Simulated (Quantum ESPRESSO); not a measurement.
Run report: Cu, single-point calculation (part 2 of 2)

Continued. System: Cu (P6₃/mmc, 2 atoms in the cell). Method: Kohn-Sham DFT of a periodic cell, r2SCAN, SG15 PBE 1.2, no spin polarisation (Quantum ESPRESSO 7.5); cutoff 1197.3 eV, 6×6×4 k-mesh, fermi-dirac of 0.05 eV. The structure derives from a Materials Project entry.

**Log, continued**
```
   -98.2778 -98.2722 -54.5525 -54.5372 -54.5341 -54.5097 -54.4928 -54.4854
    12.9773  13.4803  13.4959  14.1814  14.6154  14.8861  15.1190  15.9257
    16.2235  16.2603  17.7142  22.3418  25.8411  26.3946  27.7166  31.6258
    32.4285  36.2637  37.3717

          k = 0.1667 0.4811 0.1540 (  2157 PWs)   bands (ev):

   -98.2770 -98.2730 -54.5627 -54.5499 -54.5193 -54.5049 -54.4927 -54.4821
    12.9608  13.4980  13.7095  14.1322  14.6014  15.0458  15.2611  15.8583
    16.0052  16.3410  17.9305  21.2457  24.1420  27.5308  28.3525  31.5190
    33.1900  36.5364  41.2941

          k = 0.1667 0.4811-0.3081 (  2160 PWs)   bands (ev):

   -98.2750 -98.2750 -54.5638 -54.5638 -54.5076 -54.5076 -54.4845 -54.4845
    13.1602  13.1602  14.1032  14.1032  14.8589  14.8589  15.4654  15.4654
    16.2709  16.2709  18.9982  18.9982  25.2928  25.2928  30.1568  30.1568
    37.0229  37.0229  43.0226

          k = 0.1667 0.4811-0.1540 (  2157 PWs)   bands (ev):

   -98.2770 -98.2730 -54.5627 -54.5499 -54.5193 -54.5049 -54.4927 -54.4821
    12.9608  13.4980  13.7095  14.1322  14.6014  15.0458  15.2611  15.8583
    16.0052  16.3410  17.9305  21.2457  24.1420  27.5308  28.3525  31.5190
    33.1900  36.5364  41.2941

          k = 0.1667-0.4811 0.0000 (  2154 PWs)   bands (ev):

   -98.2778 -98.2722 -54.5525 -54.5372 -54.5341 -54.5097 -54.4928 -54.4854
    12.9773  13.4803  13.4959  14.1814  14.6154  14.8861  15.1190  15.9257
    16.2235  16.2603  17.7142  22.3418  25.8411  26.3946  27.7166  31.6258
    32.4285  36.2637  37.3717

          k = 0.1667-0.4811 0.1540 (  2157 PWs)   bands (ev):

   -98.2770 -98.2730 -54.5627 -54.5499 -54.5193 -54.5049 -54.4927 -54.4821
    12.9608  13.4980  13.7095  14.1322  14.6014  15.0458  15.2611  15.8583
    16.0052  16.3410  17.9305  21.2457  24.1420  27.5308  28.3525  31.5190
    33.1900  36.5364  41.2941

          k = 0.1667-0.4811-0.3081 (  2160 PWs)   bands (ev):

   -98.2750 -98.2750 -54.5638 -54.5638 -54.5076 -54.5076 -54.4845 -54.4845
    13.1602  13.1602  14.1032  14.1032  14.8589  14.8589  15.4654  15.4654
    16.2709  16.2709  18.9982  18.9982  25.2928  25.2928  30.1568  30.1568
    37.0229  37.0229  43.0226

          k = 0.1667-0.4811-0.1540 (  2157 PWs)   bands (ev):

   -98.2770 -98.2730 -54.5627 -54.5499 -54.5193 -54.5049 -54.4927 -54.4821
    12.9608  13.4980  13.7095  14.1322  14.6014  15.0458  15.2611  15.8583
    16.0052  16.3410  17.9305  21.2457  24.1420  27.5308  28.3525  31.5190
    33.1900  36.5364  41.2941

          k = 0.1667-0.2887 0.0000 (  2153 PWs)   bands (ev):

   -98.2846 -98.2733 -54.5591 -54.5216 -54.5171 -54.4891 -54.4760 -54.4719
    10.8480  13.6081  13.9198  14.0526  14.7716  14.8576  15.1973  15.3848
    15.7835  16.0572  16.2316  21.9642  23.4507  29.5597  29.7628  37.8909
    37.9692  38.8495  39.5110

          k = 0.1667-0.2887 0.1540 (  2147 PWs)   bands (ev):

   -98.2830 -98.2750 -54.5567 -54.5243 -54.5104 -54.4935 -54.4752 -54.4747
    11.3148  13.5325  13.7994  14.1431  14.6710  14.8489  15.0705  15.5397
    15.8604  15.9438  16.2876  18.8801  27.7517  30.1333  30.4046  34.7416
    34.9419  40.5637  42.9371

          k = 0.1667-0.2887-0.3081 (  2138 PWs)   bands (ev):

   -98.2790 -98.2790 -54.5435 -54.5435 -54.4944 -54.4944 -54.4796 -54.4796
    12.4704  12.4704  14.1698  14.1698  14.5538  14.5538  15.3203  15.3203
    16.1150  16.1150  16.7154  16.7154  31.5855  31.5855  32.0920  32.0920
    34.3663  34.3663  46.0704

          k = 0.1667-0.2887-0.1540 (  2147 PWs)   bands (ev):

   -98.2830 -98.2750 -54.5567 -54.5243 -54.5104 -54.4935 -54.4752 -54.4747
    11.3148  13.5325  13.7994  14.1431  14.6710  14.8489  15.0705  15.5397
    15.8604  15.9438  16.2876  18.8801  27.7517  30.1333  30.4046  34.7416
    34.9419  40.5637  42.9371

          k = 0.1667-0.0962 0.0000 (  2157 PWs)   bands (ev):

   -98.2905 -98.2755 -54.5769 -54.4962 -54.4810 -54.4779 -54.4666 -54.4589
     9.1415  13.0895  14.4471  14.6403  14.8955  15.1599  15.1686  15.1799
    15.2974  15.3560  16.2209  19.3788  22.6441  33.1558  37.0178  39.0544
    41.1361  43.2166  44.2567

          k = 0.1667-0.0962 0.1540 (  2143 PWs)   bands (ev):

   -98.2883 -98.2777 -54.5629 -54.4946 -54.4906 -54.4778 -54.4696 -54.4621
     9.7159  12.8269  14.2432  14.5056  14.6906  14.9952  15.0388  15.2260
    15.5286  15.6128  16.1480  17.3710  26.3598  33.7088  37.7191  37.7306
    39.2263  40.1058  42.9550

          k = 0.1667-0.0962-0.3081 (  2132 PWs)   bands (ev):

   -98.2830 -98.2830 -54.5289 -54.5289 -54.4800 -54.4800 -54.4700 -54.4700
    11.2724  11.2724  14.2747  14.2747  14.7412  14.7412  15.0449  15.0449
    15.9002  15.9002  16.1731  16.1732  32.3135  32.3135  35.4133  35.4133
    39.7438  39.7438  40.9688

          k = 0.1667-0.0962-0.1540 (  2143 PWs)   bands (ev):

   -98.2883 -98.2777 -54.5629 -54.4946 -54.4906 -54.4778 -54.4696 -54.4621
     9.7159  12.8269  14.2432  14.5056  14.6906  14.9952  15.0388  15.2260
    15.5286  15.6128  16.1480  17.3710  26.3598  33.7088  37.7191  37.7306
    39.2263  40.1058  42.9094

          k = 0.3333 0.1925 0.0000 (  2156 PWs)   bands (ev):

   -98.2825 -98.2727 -54.5521 -54.5415 -54.5236 -54.4950 -54.4803 -54.4678
    11.5224  13.3754  13.6683  14.3486  14.8603  14.9035  15.0051  15.8850
    15.9853  16.0164  16.2914  22.9880  23.4660  26.0321  33.4773  34.0262
    34.7095  38.8404  41.8165

          k = 0.3333 0.1925 0.1540 (  2151 PWs)   bands (ev):

   -98.2811 -98.2742 -54.5608 -54.5368 -54.5187 -54.4911 -54.4813 -54.4718
    11.8633  13.2952  13.7058  14.2407  14.8457  15.0130  15.4133  15.8177
    15.9379  15.9494  16.2098  19.4036  26.1054  28.3194  31.0751  34.2947
    37.8691  39.4351  39.9368

          k = 0.3333 0.1925-0.3081 (  2150 PWs)   bands (ev):

   -98.2777 -98.2776 -54.5549 -54.5549 -54.4939 -54.4939 -54.4814 -54.4814
    12.6303  12.6303  14.0414  14.0414  15.2209  15.2209  15.4032  15.4032
    16.0645  16.0645  16.8814  16.8814  27.7592  27.7592  34.7391  34.7391
    36.5694  36.5694  39.3583

          k = 0.3333 0.1925-0.1540 (  2151 PWs)   bands (ev):

   -98.2811 -98.2742 -54.5608 -54.5368 -54.5187 -54.4911 -54.4813 -54.4718
    11.8633  13.2952  13.7058  14.2407  14.8457  15.0130  15.4133  15.8177
    15.9379  15.9494  16.2098  19.4036  26.1054  28.3194  31.0751  34.2947
    37.8691  39.4351  39.9368

          k = 0.3333 0.3849 0.0000 (  2154 PWs)   bands (ev):

   -98.2778 -98.2722 -54.5525 -54.5372 -54.5341 -54.5097 -54.4928 -54.4854
    12.9773  13.4803  13.4959  14.1814  14.6154  14.8861  15.1190  15.9257
    16.2235  16.2603  17.7142  22.3418  25.8411  26.3946  27.7166  31.6258
    32.4285  36.2637  37.3717

          k = 0.3333 0.3849 0.1540 (  2157 PWs)   bands (ev):

   -98.2770 -98.2730 -54.5627 -54.5499 -54.5193 -54.5049 -54.4927 -54.4821
    12.9608  13.4980  13.7095  14.1322  14.6014  15.0458  15.2611  15.8583
    16.0052  16.3410  17.9305  21.2457  24.1420  27.5308  28.3525  31.5190
    33.1900  36.5364  41.2941

          k = 0.3333 0.3849-0.3081 (  2160 PWs)   bands (ev):

   -98.2750 -98.2750 -54.5638 -54.5638 -54.5076 -54.5076 -54.4845 -54.4845
    13.1602  13.1602  14.1032  14.1032  14.8589  14.8589  15.4654  15.4654
    16.2709  16.2709  18.9982  18.9982  25.2928  25.2928  30.1568  30.1568
    37.0229  37.0229  43.0226

          k = 0.3333 0.3849-0.1540 (  2157 PWs)   bands (ev):

   -98.2770 -98.2730 -54.5627 -54.5499 -54.5193 -54.5049 -54.4927 -54.4821
    12.9608  13.4980  13.7095  14.1322  14.6014  15.0458  15.2611  15.8583
    16.0052  16.3410  17.9305  21.2457  24.1420  27.5308  28.3525  31.5190
    33.1900  36.5364  41.2941

          k = 0.3333 0.5774 0.0000 (  2151 PWs)   bands (ev):

   -98.2736 -98.2736 -54.5463 -54.5286 -54.5286 -54.5120 -54.5120 -54.5098
    13.5235  13.6809  13.6809  13.9588  14.6203  14.6203  15.3349  16.0640
    16.0640  16.1525  21.2251  21.7778  21.7778  29.2072  29.7907  29.7907
    32.1042  32.1619  32.1619

          k = 0.3333 0.5774 0.1540 (  2172 PWs)   bands (ev):

   -98.2736 -98.2736 -54.5468 -54.5468 -54.5410 -54.5152 -54.4939 -54.4939
    13.6691  13.7520  13.7520  13.9920  14.5606  14.5606  15.2982  15.8148
    16.1265  16.1265  22.0084  22.0257  22.0258  26.6884  27.1956  27.1956
    35.5849  35.9445  35.9445

          k = 0.3333 0.5774-0.3081 (  2178 PWs)   bands (ev):

   -98.2736 -98.2736 -54.5568 -54.5568 -54.5281 -54.5281 -54.4838 -54.4838
    13.8275  13.8275  13.9361  13.9361  14.5014  14.5015  15.3662  15.3662
    16.1852  16.1852  22.4014  22.4014  23.9565  23.9565  25.6784  25.6784
    39.9879  39.9879  41.1721

          k = 0.3333 0.5774-0.1540 (  2172 PWs)   bands (ev):

   -98.2736 -98.2736 -54.5468 -54.5468 -54.5410 -54.5152 -54.4939 -54.4939
    13.6691  13.7520  13.7520  13.9920  14.5606  14.5606  15.2982  15.8148
    16.1265  16.1265  22.0084  22.0257  22.0258  26.6884  27.1956  27.1956
    35.5849  35.9445  35.9445

          k = 0.3333-0.3849 0.0000 (  2154 PWs)   bands (ev):

   -98.2778 -98.2722 -54.5525 -54.5372 -54.5341 -54.5097 -54.4928 -54.4854
    12.9773  13.4803  13.4959  14.1814  14.6154  14.8861  15.1190  15.9257
    16.2235  16.2603  17.7142  22.3418  25.8411  26.3946  27.7166  31.6258
    32.4285  36.2637  37.3717

          k = 0.3333-0.3849 0.1540 (  2157 PWs)   bands (ev):

   -98.2770 -98.2730 -54.5627 -54.5499 -54.5193 -54.5049 -54.4927 -54.4821
    12.9608  13.4980  13.7095  14.1322  14.6014  15.0458  15.2611  15.8583
    16.0052  16.3410  17.9305  21.2457  24.1420  27.5308  28.3525  31.5190
    33.1900  36.5364  41.2941

          k = 0.3333-0.3849-0.3081 (  2160 PWs)   bands (ev):

   -98.2750 -98.2750 -54.5638 -54.5638 -54.5076 -54.5076 -54.4845 -54.4845
    13.1602  13.1602  14.1032  14.1032  14.8589  14.8589  15.4654  15.4654
    16.2709  16.2709  18.9982  18.9982  25.2928  25.2928  30.1568  30.1568
    37.0229  37.0229  43.0226

          k = 0.3333-0.3849-0.1540 (  2157 PWs)   bands (ev):

   -98.2770 -98.2730 -54.5627 -54.5499 -54.5193 -54.5049 -54.4927 -54.4821
    12.9608  13.4980  13.7095  14.1322  14.6014  15.0458  15.2611  15.8583
    16.0052  16.3410  17.9305  21.2457  24.1420  27.5308  28.3525  31.5190
    33.1900  36.5364  41.2941

          k = 0.3333-0.1925 0.0000 (  2156 PWs)   bands (ev):

   -98.2825 -98.2727 -54.5521 -54.5415 -54.5236 -54.4950 -54.4803 -54.4678
    11.5224  13.3754  13.6683  14.3486  14.8603  14.9035  15.0051  15.8850
    15.9853  16.0164  16.2914  22.9880  23.4660  26.0321  33.4773  34.0262
    34.7095  38.8404  41.8165

          k = 0.3333-0.1925 0.1540 (  2151 PWs)   bands (ev):

   -98.2811 -98.2742 -54.5608 -54.5368 -54.5187 -54.4911 -54.4813 -54.4718
    11.8633  13.2952  13.7058  14.2407  14.8457  15.0130  15.4133  15.8177
    15.9379  15.9494  16.2098  19.4036  26.1054  28.3194  31.0751  34.2947
    37.8691  39.4351  39.9368

          k = 0.3333-0.1925-0.3081 (  2150 PWs)   bands (ev):

   -98.2777 -98.2776 -54.5549 -54.5549 -54.4939 -54.4939 -54.4814 -54.4814
    12.6303  12.6303  14.0414  14.0414  15.2209  15.2209  15.4032  15.4032
    16.0645  16.0645  16.8814  16.8814  27.7592  27.7592  34.7391  34.7391
    36.5694  36.5694  39.3583

          k = 0.3333-0.1925-0.1540 (  2151 PWs)   bands (ev):

   -98.2811 -98.2742 -54.5608 -54.5368 -54.5187 -54.4911 -54.4813 -54.4718
    11.8633  13.2952  13.7058  14.2407  14.8457  15.0130  15.4133  15.8177
    15.9379  15.9494  16.2098  19.4036  26.1054  28.3194  31.0751  34.2947
    37.8691  39.4351  39.9368

          k = 0.3333 0.0000 0.0000 (  2153 PWs)   bands (ev):

   -98.2846 -98.2733 -54.5591 -54.5216 -54.5171 -54.4891 -54.4760 -54.4719
    10.8480  13.6081  13.9198  14.0526  14.7716  14.8576  15.1973  15.3848
    15.7835  16.0572  16.2316  21.9642  23.4507  29.5597  29.7628  37.8909
    37.9692  38.8495  39.5110

          k = 0.3333 0.0000 0.1540 (  2147 PWs)   bands (ev):

   -98.2830 -98.2750 -54.5567 -54.5243 -54.5104 -54.4935 -54.4752 -54.4747
    11.3148  13.5325  13.7994  14.1431  14.6710  14.8489  15.0705  15.5397
    15.8604  15.9438  16.2876  18.8801  27.7517  30.1333  30.4046  34.7416
    34.9419  40.5637  42.9371

          k = 0.3333 0.0000-0.3081 (  2138 PWs)   bands (ev):

   -98.2790 -98.2790 -54.5435 -54.5435 -54.4944 -54.4944 -54.4796 -54.4796
    12.4704  12.4704  14.1698  14.1698  14.5538  14.5538  15.3203  15.3203
    16.1150  16.1150  16.7154  16.7154  31.5855  31.5855  32.0920  32.0920
    34.3663  34.3663  46.0704

          k = 0.3333 0.0000-0.1540 (  2147 PWs)   bands (ev):

   -98.2830 -98.2750 -54.5567 -54.5243 -54.5104 -54.4935 -54.4752 -54.4747
    11.3148  13.5325  13.7994  14.1431  14.6710  14.8489  15.0705  15.5397
    15.8604  15.9438  16.2876  18.8801  27.7517  30.1333  30.4046  34.7416
    34.9419  40.5637  42.9371

          k =-0.5000-0.2887 0.0000 (  2180 PWs)   bands (ev):

   -98.2778 -98.2722 -54.5644 -54.5461 -54.5339 -54.5019 -54.4929 -54.4723
    12.9074  13.1195  13.3597  14.7275  14.7903  14.8689  15.1161  16.2514
    16.3112  16.3594  18.0528  19.7963  26.4627  27.0107  29.3947  30.0648
    32.1349  38.2493  40.7814

          k =-0.5000-0.2887 0.1540 (  2158 PWs)   bands (ev):

   -98.2770 -98.2730 -54.5741 -54.5584 -54.5156 -54.4976 -54.4893 -54.4767
    12.7139  13.1441  13.8590  13.9000  14.9255  15.1888  16.0196  16.0970
    16.2898  16.3473  17.8893  19.5707  24.5041  24.6440  32.9518  33.0039
    33.3526  38.5214  38.7942

          k =-0.5000-0.2887-0.3081 (  2148 PWs)   bands (ev):

   -98.2750 -98.2750 -54.5741 -54.5741 -54.4946 -54.4946 -54.4871 -54.4871
    12.8414  12.8414  13.9159  13.9159  15.4404  15.4404  15.9824  15.9824
    16.3179  16.3179  18.6130  18.6130  23.3866  23.3866  35.3769  35.3769
    37.0606  37.0606  38.5100

          k =-0.5000-0.0962 0.0000 (  2154 PWs)   bands (ev):

   -98.2778 -98.2722 -54.5525 -54.5372 -54.5341 -54.5097 -54.4928 -54.4854
    12.9773  13.4803  13.4959  14.1814  14.6154  14.8861  15.1190  15.9257
    16.2235  16.2603  17.7142  22.3418  25.8411  26.3946  27.7166  31.6258
    32.4285  36.2637  37.3717

          k =-0.5000-0.0962 0.1540 (  2157 PWs)   bands (ev):

   -98.2770 -98.2730 -54.5627 -54.5499 -54.5193 -54.5049 -54.4927 -54.4821
    12.9608  13.4980  13.7095  14.1322  14.6014  15.0458  15.2611  15.8583
    16.0052  16.3410  17.9305  21.2457  24.1420  27.5308  28.3525  31.5190
    33.1900  36.5364  41.2941

          k =-0.5000-0.0962-0.3081 (  2160 PWs)   bands (ev):

   -98.2750 -98.2750 -54.5638 -54.5638 -54.5076 -54.5076 -54.4845 -54.4845
    13.1602  13.1602  14.1032  14.1032  14.8589  14.8589  15.4654  15.4654
    16.2709  16.2709  18.9982  18.9982  25.2928  25.2928  30.1568  30.1568
    37.0229  37.0229  43.0226

          k =-0.5000-0.0962-0.1540 (  2157 PWs)   bands (ev):

   -98.2770 -98.2730 -54.5627 -54.5499 -54.5193 -54.5049 -54.4927 -54.4821
    12.9608  13.4980  13.7095  14.1322  14.6014  15.0458  15.2611  15.8583
    16.0052  16.3410  17.9305  21.2457  24.1420  27.5308  28.3525  31.5190
    33.1900  36.5364  41.2941

          k =-0.5000 0.0962 0.0000 (  2154 PWs)   bands (ev):

   -98.2778 -98.2722 -54.5525 -54.5372 -54.5341 -54.5097 -54.4928 -54.4854
    12.9773  13.4803  13.4959  14.1814  14.6154  14.8861  15.1190  15.9257
    16.2235  16.2603  17.7142  22.3418  25.8411  26.3946  27.7166  31.6258
    32.4285  36.2637  37.3717

          k =-0.5000 0.0962 0.1540 (  2157 PWs)   bands (ev):

   -98.2770 -98.2730 -54.5627 -54.5499 -54.5193 -54.5049 -54.4927 -54.4821
    12.9608  13.4980  13.7095  14.1322  14.6014  15.0458  15.2611  15.8583
    16.0052  16.3410  17.9305  21.2457  24.1420  27.5308  28.3525  31.5190
    33.1900  36.5364  41.2941

          k =-0.5000 0.0962-0.3081 (  2160 PWs)   bands (ev):

   -98.2750 -98.2750 -54.5638 -54.5638 -54.5076 -54.5076 -54.4845 -54.4845
    13.1602  13.1602  14.1032  14.1032  14.8589  14.8589  15.4654  15.4654
    16.2709  16.2709  18.9982  18.9982  25.2928  25.2928  30.1568  30.1568
    37.0229  37.0229  43.0226

          k =-0.5000 0.0962-0.1540 (  2157 PWs)   bands (ev):

   -98.2770 -98.2730 -54.5627 -54.5499 -54.5193 -54.5049 -54.4927 -54.4821
    12.9608  13.4980  13.7095  14.1322  14.6014  15.0458  15.2611  15.8583
    16.0052  16.3410  17.9305  21.2457  24.1420  27.5308  28.3525  31.5190
    33.1900  36.5364  41.2941

          k =-0.5000-0.8660 0.0000 (  2180 PWs)   bands (ev):

   -98.2778 -98.2722 -54.5644 -54.5461 -54.5339 -54.5019 -54.4929 -54.4723
    12.9074  13.1195  13.3597  14.7275  14.7903  14.8689  15.1161  16.2514
    16.3112  16.3594  18.0528  19.7963  26.4627  27.0107  29.3948  30.0648
    32.1349  38.2493  40.7814

          k =-0.5000-0.8660 0.1540 (  2158 PWs)   bands (ev):

   -98.2770 -98.2730 -54.5741 -54.5584 -54.5156 -54.4976 -54.4893 -54.4767
    12.7139  13.1441  13.8590  13.9000  14.9255  15.1888  16.0196  16.0970
    16.2898  16.3473  17.8893  19.5707  24.5041  24.6440  32.9518  33.0039
    33.3526  38.5214  38.7942

          k =-0.5000-0.8660-0.3081 (  2148 PWs)   bands (ev):

   -98.2750 -98.2750 -54.5741 -54.5741 -54.4946 -54.4946 -54.4871 -54.4871
    12.8414  12.8414  13.9159  13.9159  15.4404  15.4404  15.9824  15.9824
    16.3179  16.3179  18.6130  18.6130  23.3866  23.3866  35.3769  35.3769
    37.0606  37.0606  38.5100

     the Fermi energy is    17.9706 ev

!    total energy              =    -730.48965666 Ry
     estimated scf accuracy    <          2.9E-10 Ry
     smearing contrib. (-TS)   =      -0.00098472 Ry
     internal energy E=F+TS    =    -730.48867194 Ry

     The total energy is F=E-TS. E is the sum of the following terms:
     one-electron contribution =    -384.83379609 Ry
     hartree contribution      =     214.13620326 Ry
     xc contribution           =     -70.00807209 Ry
     ewald contribution        =    -489.78300702 Ry

     convergence has been achieved in  13 iterations

     Computing stress (Cartesian axis) and pressure

          total   stress  (Ry/bohr**3)                   (kbar)     P=       17.16
   0.00015970   0.00000000  -0.00000000           23.49        0.00       -0.00
   0.00000000   0.00015970  -0.00000000            0.00       23.49       -0.00
  -0.00000000  -0.00000000   0.00003056           -0.00       -0.00        4.49

=------------------------------------------------------------------------------=
   JOB DONE.
=------------------------------------------------------------------------------=
```

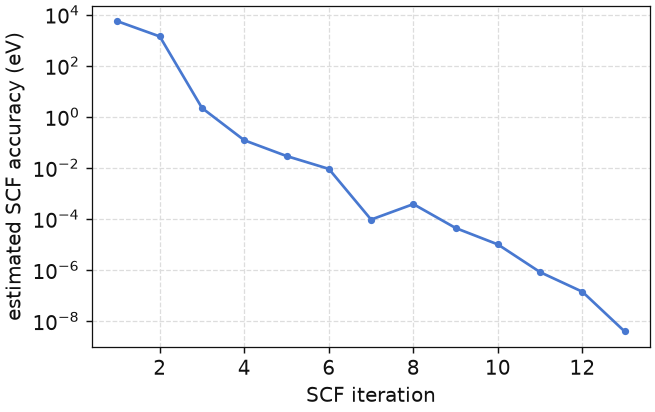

Figure 1. Convergence of the self-consistent field: estimated SCF accuracy against the iteration. The field takes 13 iterations in all.

This output came from the following input.

**Input**
```
&CONTROL
  calculation = 'scf'
  prefix = 'pwscf'
  outdir = './tmp'
  pseudo_dir = './pseudo'
  tstress = .true.
  disk_io = 'nowf'
/
&SYSTEM
  ibrav = 0
  nat = 2
  ntyp = 1
  ecutwfc = 88
  nbnd = 27
  input_dft = 'r2scan'
  occupations = 'smearing'
  smearing = 'fd'
  degauss = 0.00367493
  nosym = .true.
  nr1 = 36
  nr2 = 36
  nr3 = 48
/
&ELECTRONS
  conv_thr = 1d-08
  electron_maxstep = 120
  mixing_beta = 0.5
/
ATOMIC_SPECIES
Cu    63.5460 Cu_ONCV_PBE-1.2.upf
CELL_PARAMETERS angstrom
   2.5340966698    0.0000000000    0.0000000000
  -1.2670483349    2.1945920917    0.0000000000
   0.0000000000    0.0000000000    4.1125710000
ATOMIC_POSITIONS crystal
Cu     0.6666666667    0.3333333333    0.7500000000
Cu     0.3333333333    0.6666666667    0.2500000000
K_POINTS automatic
6 6 4 0 0 0
```

Launch command:
```bash
OMP_NUM_THREADS=1 mpirun -n 2 pw.x -nk 2 -in pw.in > pw.out
```

**Results in brief**

| quantity | value |
| --- | --- |
| outcome | converged |
| space group (tolerance 0.01 Å) | P6₃/mmc (194) |
| electrons treated | 38 |
| free energy | −9938.8181 eV |
| Fermi energy | 17.971 eV |
| gap on the k-point mesh | none (metallic) |
| pressure | 1.72 GPa |
| hardware | 2 threads of Intel Xeon (Granite Rapids), 32 GiB of memory available, shared host |
| wall time | 69 s (CPU time 2.3 min) |
| peak memory | 0.22 GiB |

**Notes**

Further notes kept with the run: potentials made for another functional. Points of doubt noted for this run: coarse mesh; potentials made for another functional.
